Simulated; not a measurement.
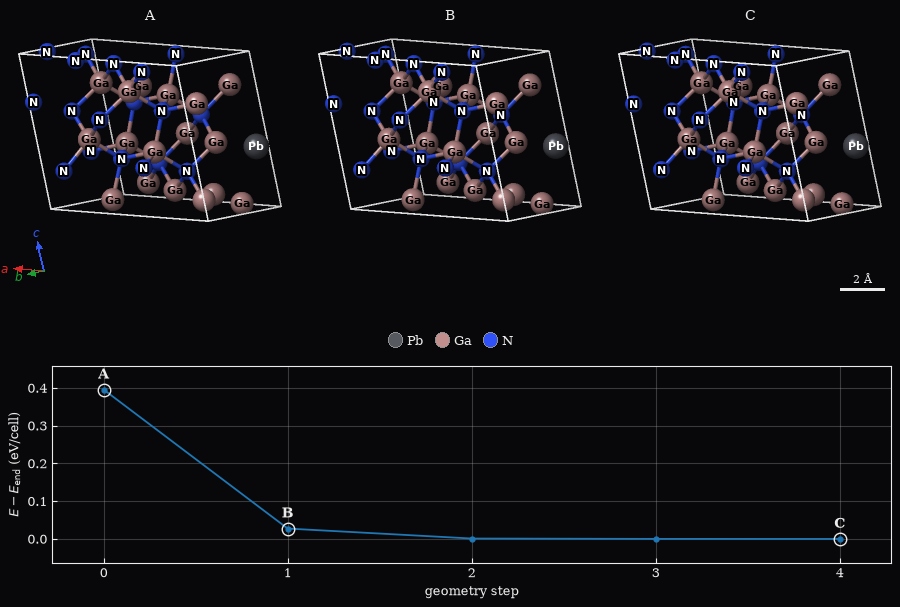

Frames of a relaxation of a defect cell of composition Ga₁₇PbN₁₈ (cell charge +1), marked on the history of the run. Style: ball-and-stick. Shown: the cell of the calculation, from a free direction.

These are results of DFT PBEsol, scalar-relativistic, plane waves, PAW, not measurements. (plane-wave cutoff 420 eV; k-point mesh 2 × 2 × 2; occupations gaussian; smearing width 0.02 eV; mesh shifted by (0.5, 0.5, 0.5); no spin polarisation; atoms relaxed in a fixed cell; force threshold 0.03 eV/Å; at most 40 steps)

Describe the path.

Answer. Over 4 geometry steps the energy falls by 0.396 eV per cell of the calculation. The largest force component goes from 1.8 to 0.0049 eV/Å. An N atom moves most: 0.15 Å along [1 1 1]. Largest moves by element: N 0.15 Å, Pb 0.04 Å, Ga 0.03 Å. The lattice vectors keep their values. Some distances before and after: N–Pb 2.247 → 2.135 Å, N–Pb 2.213 → 2.123 Å, Ga–N 1.914 → 1.948 Å, Ga–N 1.966 → 1.949 Å. Bond angles that change, for instance: Pb–N–Ga 102.0° → 105.2°, N–Ga–N 101.0° → 103.7°, Ga–N–Ga 110.7° → 108.1°. Cost: 18 s on 8 threads of AMD EPYC 9B14 (Zen 4), with other jobs on the host, peak memory 1.3 GiB. From step 0 to 1: an N atom moves most (0.13 Å), energy −0.368 eV per cell of the calculation. From step 1 to 4: an N atom moves most (0.02 Å), energy −27.5 meV per cell of the calculation.

Limits of the set-up: the periodic images lie only 7.6 Å apart, so the values are limited by the cell's size; the cell is charged, on a uniform background, and energies carry no finite-size correction.
